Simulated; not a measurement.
## Run report: SnS₂, geometry relaxation (part 2 of 2)

Continued. System: SnS₂ (P-3m1, 3 atoms in the cell). Method: DFT PBE+D3(BJ), scalar-relativistic, plane waves, PAW, no spin polarisation; cutoff 420 eV, 9×9×6 k-mesh, Gaussian smearing of 0.02 eV. The structure derives from an entry of the Crystallography Open Database.

Geometry of the input (Å; fractional positions):
```
3.6390  0.0000  0.0000
-1.8195  3.1515  0.0000
0.0000  0.0000  5.8680
Sn 0.0000  0.0000  0.0000
S  0.3333  0.6667  0.2500
S  0.6667  0.3333  0.7500
```

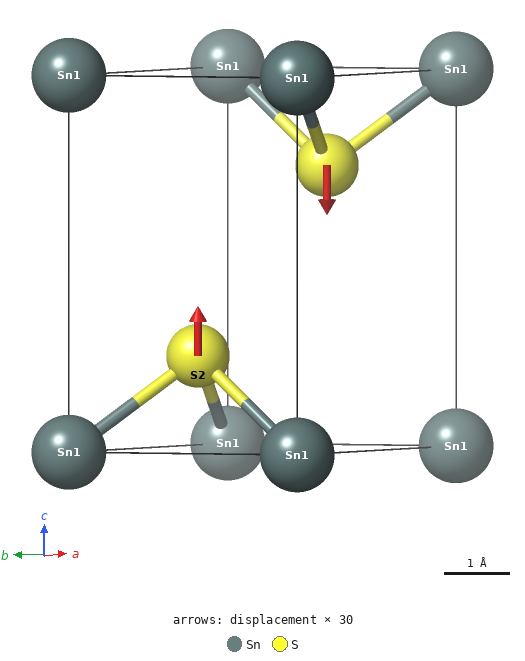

Fig. 1: The starting structure with the displacements (without the part carried along by the change of the cell) as red arrows, magnified 30 times (ball-and-stick view of the cell of the calculation, seen at an oblique angle). Over 3 geometry steps the energy falls by 3.4 meV per atom. Largest force component: 0.26 eV/Å at the start, 0.0022 eV/Å at the end. Pressure: 1.81 GPa at the start and 0.02 GPa at the end. The largest moves relative to the cell, 0.026 Å, are those of S2 and S3. Sn stays in place. The volume changes by +0.6 %, with a = b 3.639 → 3.669 Å (+0.8 %), c 5.868 → 5.810 Å (−1.0 %). Distances before and after: Sn1–S2 2.562 → 2.583 Å. The space group stays P-3m1 (No. 164). A last SCF at the same geometry on a re-selected plane-wave basis shifts the energy by next to nothing (0.0 meV per atom). (Atoms are counted from 1 in the order of the input.)

```
basis re-selected at this cell: Δ(F+E_penalty+E_count) = -1.213e-4 eV, ΔP = -0.002 GPa vs the last step (what re-selecting the basis moved, of the pressure what is left beyond the Pulay correction that the steps carried, after the strain that the cell walked since its last selection, with what the two solves' SCF thresholds leave and, on support functions, any second-order correction that the steps lacked; it is no measure of the basis error at this ecutwfc). This SCF's stress stands 3.32e-2 GPa from its target on what of the cell is left free (relax.cell.stress_tol is 5.00e-2 GPa) and its largest allowed force component is 2.20e-3 eV/Å (relax.f_tol is 5.00e-3 eV/Å): within both
SCF converged after 6 iterations
Free energy (F): -7830.399730 eV
Harris-Foulkes:  -7830.399730 eV  (|F-HF|=9.09e-12)
Internal energy: -7830.399730 eV  (E = F + TS)
E sigma→0 (E₀):  -7830.399730 eV
Fermi energy:    7.291498 eV
--- Per-component energies (eV) ---
  E_band       = -117.128959
  E_kinetic    = 400.592550
  E_local      = -1543.359237  (includes V_loc(G=0)·N_el)
  E_nonlocal   = 27.025307
  E_hartree    = 821.161038
  E_xc         = -574.780967
  E_vxc        = -268.851341  (∫ρ·V_xc dr)
  E_paw        = -5343.184413  (= ΣΔE_a)
  E_vpaw       = -374.858259  (= ΣTr[D̂ρ^β])
  E_aug_tail   = 0.000003  (compensation charges beyond the density's cutoff)
  E_ewald      = -1616.869530
  E_disp       = -0.984481  (pairwise vdW)
  E_smearing   = -0.000000  (= −TS)
  E_closure    = -0.000000  (closes the sum)
  Σ components = -7830.399730   (vs F -7830.399730, Δ=0.00e0)
--- Forces (eV/Å), atoms counted from 1 ---
  atom   1  Sn     0.00000000     0.00000000     0.00000000
  atom   2  S     -0.00000000    -0.00000000     0.00219891
  atom   3  S      0.00000000     0.00000000    -0.00219891
  max |Σ_I F_I| component: 7.89e-31 eV/Å
--- Stress (GPa, compression-positive) ---
        0.033243       0.000000      -0.000000
        0.000000       0.033243      -0.000000
        0.000000      -0.000000       0.003242
  P = ⅓ Tr σ = 0.0232 GPa (0.232 kbar)
--- Band table (eV; the first three rows and the last of 62) ---
  k-point 0: bands = ["-14.3678", "-14.3678", "-14.3277", "-14.3021", "-14.3021", "-7.1540", "-5.1022", "0.8987", "5.9354", "5.9354", "6.1742", "6.1742", "6.6727", "8.3809", "10.1813", "11.9706", "11.9706"]
  k-point 1: bands = ["-14.3678", "-14.3678", "-14.3277", "-14.3021", "-14.3021", "-7.1094", "-5.2062", "1.1336", "5.8983", "5.8983", "6.0887", "6.2260", "6.2260", "8.8153", "10.2043", "11.8913", "11.8913"]
  k-point 2: bands = ["-14.3678", "-14.3678", "-14.3276", "-14.3021", "-14.3021", "-7.0068", "-5.4201", "1.6899", "5.1363", "5.8477", "5.8477", "6.3067", "6.3067", "9.3848", "10.2443", "11.7415", "11.7415"]
  k-point 61: bands = ["-14.3885", "-14.3885", "-14.3024", "-14.3024", "-14.2788", "-4.7171", "-4.7171", "-0.4556", "2.5224", "2.5224", "3.0174", "6.2961", "6.2961", "9.5896", "11.8717", "11.8717", "13.5426"]
--- Relaxed structure (4 steps of the walk, 4 accepted, 1 SCFs on fresh bases) ---
  F+E_penalty+E_count = -7830.39972979 eV   max|allowed force component| = 2.199e-3 eV/Å   (the final SCF, on the basis selected at the relaxed cell)
  cell:  # Å, volume = 67.7152 Å³
    - [3.6686266282931084, 1.8379046736481452e-33, -4.862991768218208e-19]
    - [-1.8343133141465542, 3.1771238571018827, 2.431495884109104e-19]
    - [-7.84172456602806e-19, 8.89103431567904e-33, 5.809631349644216]
  atoms:
    - { symbol: Sn, position: [-2.2139286951647104e-34, -6.790242568638005e-35, -9.854143808093653e-20] }
    - { symbol: S, position: [0.3333333333333333, 0.6666666666666666, 0.25446940487329645] }
    - { symbol: S, position: [0.6666666666666665, 0.3333333333333333, 0.7455305951267034] }
```

## Trajectory as extended XYZ (Å, eV, eV/Å), 5 frames, from step=1 to step=5
```
3
Lattice="3.6390 0.0000 0.0000 -1.8195 3.1515 0.0000 0.0000 0.0000 5.8680" Properties=species:S:1:pos:R:3:forces:R:3 step=1 energy=-7830.38949 pressure_GPa=1.81
Sn    0.0000    0.0000    0.0000    0.0000   0.0000   0.0000
S     0.0000    2.1010    1.4670    0.0000   0.0000   0.2607
S     1.8195    1.0505    4.4010    0.0000   0.0000  -0.2607
3
Lattice="3.6670 0.0000 0.0000 -1.8335 3.1757 0.0000 0.0000 0.0000 5.8298" Properties=species:S:1:pos:R:3:forces:R:3 step=2 energy=-7830.39544 pressure_GPa=-0.80
Sn    0.0000    0.0000    0.0000    0.0000   0.0000   0.0000
S     0.0000    2.1171    1.4988    0.0000   0.0000  -0.2100
S     1.8335    1.0586    4.3310    0.0000   0.0000   0.2100
3
Lattice="3.6781 0.0000 0.0000 -1.8391 3.1853 0.0000 0.0000 0.0000 5.8288" Properties=species:S:1:pos:R:3:forces:R:3 step=3 energy=-7830.39887 pressure_GPa=-0.26
Sn    0.0000    0.0000    0.0000    0.0000   0.0000   0.0000
S     0.0000    2.1236    1.4745    0.0000   0.0000   0.0181
S     1.8391    1.0618    4.3543    0.0000   0.0000  -0.0181
3
Lattice="3.6686 0.0000 0.0000 -1.8343 3.1771 0.0000 0.0000 0.0000 5.8096" Properties=species:S:1:pos:R:3:forces:R:3 step=4 energy=-7830.39961 pressure_GPa=0.03
Sn    0.0000    0.0000    0.0000    0.0000   0.0000   0.0000
S     0.0000    2.1181    1.4784    0.0000   0.0000   0.0022
S     1.8343    1.0590    4.3313    0.0000   0.0000  -0.0022
3
Lattice="3.6686 0.0000 0.0000 -1.8343 3.1771 0.0000 0.0000 0.0000 5.8096" Properties=species:S:1:pos:R:3:forces:R:3 step=5 energy=-7830.39973 pressure_GPa=0.02
Sn    0.0000    0.0000    0.0000    0.0000   0.0000   0.0000
S     0.0000    2.1181    1.4784    0.0000   0.0000   0.0022
S     1.8343    1.0590    4.3313    0.0000   0.0000  -0.0022
```

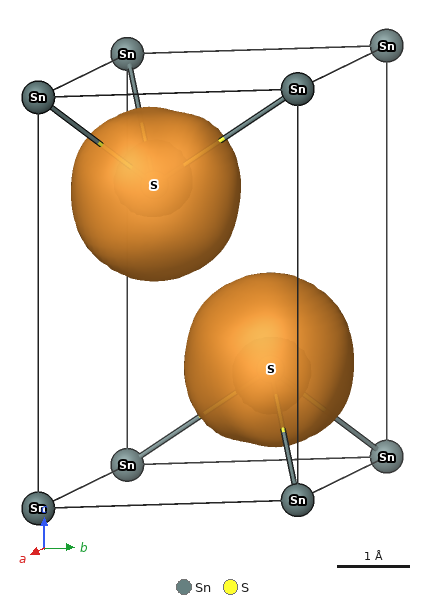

Fig. 2: Isosurface of the ELF at 0.7 (orange), seen slightly off an axis. Core shells and regions of very low density are left out. Sticks mark near contacts. The outline is the cell set on symmetry axes. Profiles from the grid: Sn–S (2.58 Å): the ELF is about 0.55 at the midpoint. The plotted fields are those of the smooth pseudo-waves, so they aren't physical inside the PAW spheres.

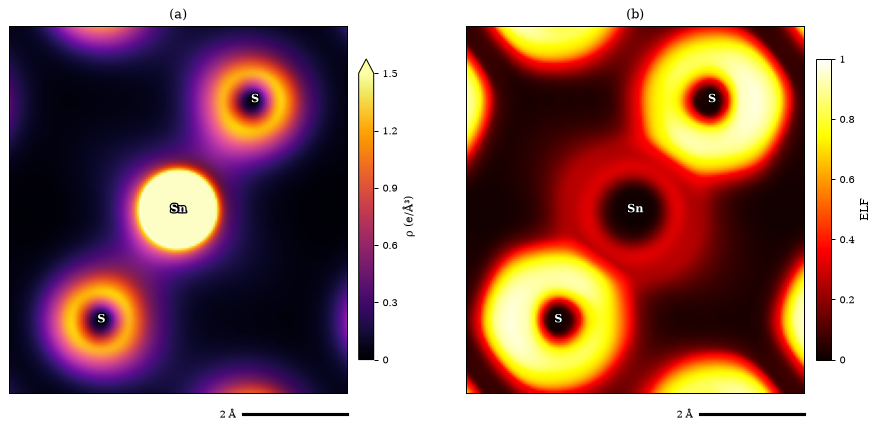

Fig. 3: (a) valence pseudo-density; (b) electron localisation function on the (110) plane of the conventional cell. Sn–S (2.58 Å): ρ at the midpoint is about 0.44 e/Å³; the ELF is about 0.55 at the midpoint. Away from the nuclei the density in this plane falls to 0.009 e/Å³ at its lowest.

## Summary

```csv
quantity,value
outcome,converged
space group (tolerance 0.01 Å),P-3m1 (164)
electrons treated,26
free energy,−7830.3997 eV
Fermi energy,7.291 eV
gap on the k-point mesh,1.24 eV
pressure,0.02 GPa
final volume,67.72 Å³
largest force (length of the vector) at the end,0.002 eV/Å
final cell,"a = 3.669 Å, b = 3.669 Å, c = 5.810 Å, α = 90.00°, β = 90.00°, γ = 120.00°"
wall time,5.8 s (CPU time 19 s)
peak memory,0.45 GiB
```

Hardware: 2 threads of Arm Neoverse V2. The host was shared, and the program was a development build.
